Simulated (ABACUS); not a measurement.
# Band-structure run, with input and output: AlAs (part 1 of 2)

- system: AlAs (2 atoms in the cell)
- method: Kohn-Sham DFT of a periodic cell, TASK, SG15 ONCV 1.2 PBE, no spin polarisation (ABACUS 3.10.1)

The structure derives from an entry of the Crystallography Open Database.

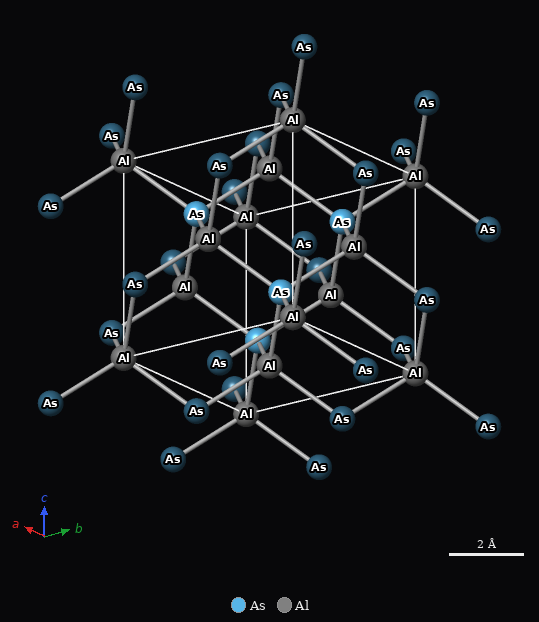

**Figure 1.** The structure as given in the input (ball-and-stick view of the cell 4 times as large as that of the calculation, set on its symmetry axes, seen at an oblique angle; neighbours outside the cell are drawn fainter). Near neighbours in the crystal (not all of them lie inside the picture): As has 4 Al at 2.45 Å; Al has 4 As at 2.45 Å.

The input:
```
INPUT_PARAMETERS
suffix              AlAs
calculation         scf
basis_type          pw
pseudo_dir          ./
symmetry            1
dft_functional      MGGA_X_TASK+LDA_C_PW
ecutwfc             97
pseudo_rcut         10
nspin               1
nbands              18
ks_solver           dav
smearing_method     fd
smearing_sigma      0.00367493
scf_thr             1e-08
scf_nmax            100
mixing_type         broyden
mixing_beta         0.7
cal_force           1
cal_stress          1
mixing_tau          1
out_chg             1
kpar                4
```

File STRU:
```
ATOMIC_SPECIES
As 74.9216 As_ONCV_PBE-1.2.upf
Al 26.9815 Al_ONCV_PBE-1.2.upf

LATTICE_CONSTANT
7.5641769609

LATTICE_VECTORS
0.0000000000 0.7071067812 0.7071067812
0.7071067812 0.0000000000 0.7071067812
0.7071067812 0.7071067812 0.0000000000

ATOMIC_POSITIONS
Cartesian

As
0.0
1
1.0606601718 1.0606601718 1.0606601718 1 1 1

Al
0.0
1
0.0000000000 0.0000000000 0.0000000000 1 1 1
```

File KPT:
```
K_POINTS
0
Gamma
5 5 5 0 0 0
```

Machine: 4 threads of AMD EPYC (Zen 3), 16 GiB of memory available, shared host.

Run as:
```bash
OMP_NUM_THREADS=1 mpirun -np 4 abacus > log
```

The program's output:
```
ABACUS v3.10.1

               Atomic-orbital Based Ab-initio Computation at UStc

 ------------------------------------------------------------------------------------

 READING GENERAL INFORMATION
                           global_out_dir = OUT.AlAs/
                           global_in_card = INPUT
                               pseudo_dir = ./
                              orbital_dir =
                                    DSIZE = 4
                                    GSIZE = 1

 READING UNITCELL INFORMATION
                                    ntype = 2
                  lattice constant (Bohr) = 7.56418
              lattice constant (Angstrom) = 4.00279

 READING ATOM TYPE 1
                               atom label = As
                      L=0, number of zeta = 1
                      L=1, number of zeta = 1
                      L=2, number of zeta = 1
             number of atom for this type = 1

 READING ATOM TYPE 2
                               atom label = Al
                      L=0, number of zeta = 1
                      L=1, number of zeta = 1
                      L=2, number of zeta = 1
             number of atom for this type = 1

                        TOTAL ATOM NUMBER = 2
CARTESIAN COORDINATES ( UNIT =       7.564176960900 Bohr ).
    atom                   x                   y                   z     mag                  vx                  vy                  vz
tauc_As1            1.0606601718        1.0606601718        1.0606601718  0.0000        0.0000000000        0.0000000000        0.0000000000
tauc_Al1            0.0000000000        0.0000000000        0.0000000000  0.0000        0.0000000000        0.0000000000        0.0000000000

                          Volume (Bohr^3) = 306.034
                             Volume (A^3) = 45.3495

 Lattice vectors: (Cartesian coordinate: in unit of a_0)
                   +0           +0.707107           +0.707107
            +0.707107                  +0           +0.707107
            +0.707107           +0.707107                  +0
 Reciprocal vectors: (Cartesian coordinate: in unit of 2 pi/a_0)
            -0.707107           +0.707107           +0.707107
            +0.707107           -0.707107           +0.707107
            +0.707107           +0.707107           -0.707107
 The esolver type has been set to : ksdft_pw

                PAO radial cut off (Bohr) = 10

 Read in pseudopotential file is As_ONCV_PBE-1.2.upf
                     pseudopotential type = NC
          exchange-correlation functional = PBE
                 nonlocal core correction = 0
                        valence electrons = 5
                                     lmax = 2
                           number of zeta = 0
                     number of projectors = 6
                           L of projector = 0
                           L of projector = 0
                           L of projector = 1
                           L of projector = 1
                           L of projector = 2
                           L of projector = 2
 XC functional updated to : MGGA_X_TASK+LDA_C_PW
          exchange-correlation functional = MGGA_X_TASK+LDA_C_PW
                PAO radial cut off (Bohr) = 10

 Read in pseudopotential file is Al_ONCV_PBE-1.2.upf
                     pseudopotential type = NC
          exchange-correlation functional = PBE
                 nonlocal core correction = 0
                        valence electrons = 11
                                     lmax = 1
                           number of zeta = 0
                     number of projectors = 4
                           L of projector = 0
                           L of projector = 0
                           L of projector = 1
                           L of projector = 1
 XC functional updated to : MGGA_X_TASK+LDA_C_PW
          exchange-correlation functional = MGGA_X_TASK+LDA_C_PW
     initial pseudo atomic orbital number = 0

 SETUP THE ELECTRONS NUMBER
            electron number of element As = 5
      total electron number of element As = 5
            electron number of element Al = 11
      total electron number of element Al = 11
            AUTOSET number of electrons:  = 16
                           occupied bands = 8
                                   NBANDS = 18
                                   NLOCAL = 18

%%%%%%%%%%%%%%%%%%%%%%%%%%%%%%%%%%%%%%%%%%%%%%%%%%%%%%%%%%%%%%%%%%%%%%%%%%%%%%%%%%%%%%%%%%%%%%%%%%%%%%%%%%
 Warning: the number of valence electrons in pseudopotential > 3 for Al: [Ne] 3s2 3p1
 Pseudopotentials with additional electrons can yield (more) accurate outcomes, but may be less efficient.
 If you're confident that your chosen pseudopotential is appropriate, you can safely ignore this warning.
%%%%%%%%%%%%%%%%%%%%%%%%%%%%%%%%%%%%%%%%%%%%%%%%%%%%%%%%%%%%%%%%%%%%%%%%%%%%%%%%%%%%%%%%%%%%%%%%%%%%%%%%%%

 SETUP THE PLANE WAVE BASIS
 energy cutoff for charge/potential (unit:Ry) = 388
            fft grid for charge/potential = [ 48, 48, 48 ]
                        fft grid division = [ 1, 1, 1 ]
        big fft grid for charge/potential = [ 48, 48, 48 ]
                                     nbxx = 110592
                                     nrxx = 110592

 SETUP PLANE WAVES FOR CHARGE/POTENTIAL
                    number of plane waves = 39597
                         number of sticks = 1531

 PARALLEL PW FOR CHARGE/POTENTIAL
     PROC   COLUMNS(POT)             PW
        1           1531          39597
 --------------- sum -------------------
        1           1531          39597
                            number of |g| = 378
                                  max |g| = 562
                                  min |g| = 0

----------- Double Check Mixing Parameters Begin ------------
mixing_type: broyden
mixing_beta: 0.7
mixing_gg0: 1
mixing_gg0_min: 0.1
mixing_ndim: 8
----------- Double Check Mixing Parameters End ------------

 LATTICE VECTORS: (CARTESIAN COORDINATE: IN UNIT OF A0)
                   +0           +0.707107           +0.707107
            +0.707107                  +0           +0.707107
            +0.707107           +0.707107                  +0
                       right hand lattice = 1
                                   NORM_A = 1
                                   NORM_B = 1
                                   NORM_C = 1
                           ALPHA (DEGREE) = 60
                           BETA  (DEGREE) = 60
                           GAMMA (DEGREE) = 60

 The lattice vectors have been changed (STRU_SIMPLE.cif)

(for optimal symmetric configuration:)
                             BRAVAIS TYPE = 3
                     BRAVAIS LATTICE NAME = 03. Cubic F (face-centered)
                                    ibrav = 3
                                    IBRAV = 3
                                  BRAVAIS = FACE CENTERED CUBIC
                       LATTICE CONSTANT A = 1.41421
Original cell was already a primitive cell.
                        ROTATION MATRICES = 48
              PURE POINT GROUP OPERATIONS = 24
                   SPACE GROUP OPERATIONS = 24
                                       C2 = 3
                                       C3 = 8
                                       C4 = 0
                                       C6 = 0
                                       S1 = 6
                                       S3 = 0
                                       S4 = 6
                                       S6 = 0
                              POINT GROUP = T_d
                                       C2 = 3
                                       C3 = 8
                                       C4 = 0
                                       C6 = 0
                                       S1 = 6
                                       S3 = 0
                                       S4 = 6
                                       S6 = 0
               POINT GROUP IN SPACE GROUP = T_d

 SETUP K-POINTS
                                    nspin = 1
                   Input type of k points = Monkhorst-Pack(Gamma)
                                   nkstot = 125
                       right hand lattice = 1
(for reciprocal lattice: )
                             BRAVAIS TYPE = 2
                     BRAVAIS LATTICE NAME = 02. Cubic I (body-centered)
                                    ibrav = 2
                       right hand lattice = 1
(for k-lattice: )
                             BRAVAIS TYPE = 2
                     BRAVAIS LATTICE NAME = 02. Cubic I (body-centered)
                                    ibrav = 2
                       right hand lattice = 1
                        ROTATION MATRICES = 48
                               nkstot_ibz = 10
K-POINTS REDUCTION ACCORDING TO SYMMETRY
     IBZ    DIRECT_X    DIRECT_Y    DIRECT_Z  WEIGHT  ibz2bz
       1  0.00000000  0.00000000  0.00000000  0.0080       0
       2  0.20000000  0.20000000  0.20000000  0.0640       1
       3  0.40000000  0.40000000  0.40000000  0.0640       2
       4  0.20000000  0.20000000  0.00000000  0.0480       6
       5  0.40000000  0.40000000  0.20000000  0.1920       7
       6 -0.40000000  0.40000000  0.40000000  0.1920       8
       7  0.40000000  0.20000000  0.20000000  0.0960       9
       8  0.40000000  0.40000000  0.00000000  0.0480      12
       9 -0.20000000  0.40000000  0.40000000  0.0960      13
      10 -0.40000000  0.40000000  0.20000000  0.1920      38

                               nkstot now = 10
[... K-POINTS DIRECT COORDINATES: 10 rows ...]

           k-point number in this process = 3
       minimum distributed K point number = 2
[... stars of the k points ...]

[... K-POINTS CARTESIAN COORDINATES: 3 rows ...]

[... K-POINTS DIRECT COORDINATES: 3 rows ...]

 SETUP PLANE WAVES FOR WAVE FUNCTIONS
     energy cutoff for wavefunc (unit:Ry) = 97
              fft grid for wave functions = [ 48, 48, 48 ]
                    number of plane waves = 5601
                         number of sticks = 421

 PARALLEL PW FOR WAVE FUNCTIONS
     PROC   COLUMNS(POT)             PW
        1            421           5601
 --------------- sum -------------------
        1            421           5601

 SETUP NONLOCAL PSEUDOPOTENTIALS IN PLANE WAVE BASIS
 As non-local projectors:
 projector 1 L=0
 projector 2 L=0
 projector 3 L=1
 projector 4 L=1
 projector 5 L=2
 projector 6 L=2
 Al non-local projectors:
 projector 1 L=0
 projector 2 L=0
 projector 3 L=1
 projector 4 L=1
      TOTAL NUMBER OF NONLOCAL PROJECTORS = 26

 Init Non-Local PseudoPotential table :
 Init Non-Local-Pseudopotential done.

                                     npwx = 4957

 -------------------------------------------
 SELF-CONSISTENT
 -------------------------------------------
                                 init_chg = atomic

 PW ALGORITHM --------------- ION=   1  ELEC=   1--------------------------------

 Notice: Threshold on eigenvalues was too large.
 hsover_error=0.16 > DRHO=0.0734595
 Origin diag ethr = 0.01
 New diag ethr = 0.000459122

 Density error is 0.0678599089038
                          Error Threshold = 0.000459121765038
----------------------------------------------------------
     Energy           Rydberg                 eV
```
